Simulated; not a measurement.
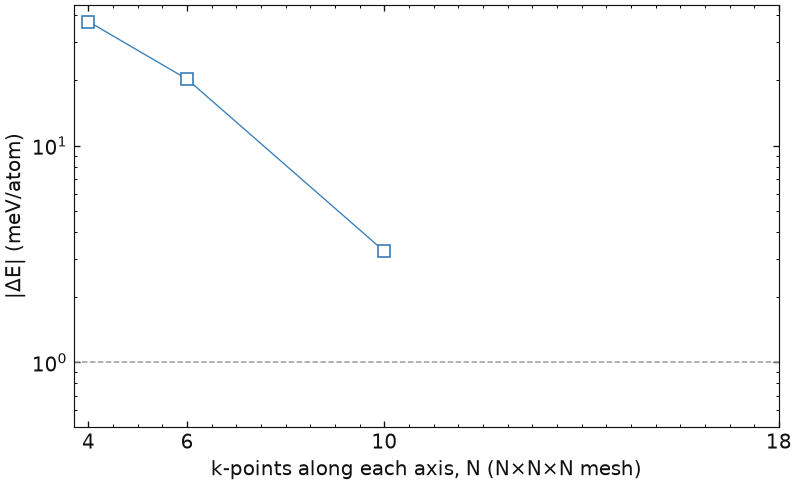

Convergence test: the k-point mesh is varied and all else is held.
The run: As (R-3m, 2 atoms in the cell), by the program, DFT, PBE, PAW with the program's default frozen-core files, scalar-relativistic; cutoff 420 eV, Fermi–Dirac smearing of 0.05 eV.
ΔE is the free energy less its value at the densest setting, 18×18×18.
Dashed lines or grey bands mark the tolerance: 1 meV/atom.
On logarithmic panels, open markers lie below the reference value and filled ones above.
The atoms sit off their equilibrium sites.

**From which setting is the free energy converged to 1 meV/atom?**

The free energy at the last setting but one, 10×10×10, is still more than 1 meV/atom from the densest setting's value, so the scan doesn't show it converged. It is off by 37 meV/atom at 4×4×4, 20 meV/atom at 6×6×6 and 3.3 meV/atom at 10×10×10 (always below it).

Run times: 4 timed runs behind this (inputs of 2 atoms) took 2.3 to 24 s of wall time each, on one thread of Intel Xeon Platinum 8175M (Skylake/Cascade Lake). The hosts were shared with other jobs. The program was a development build.
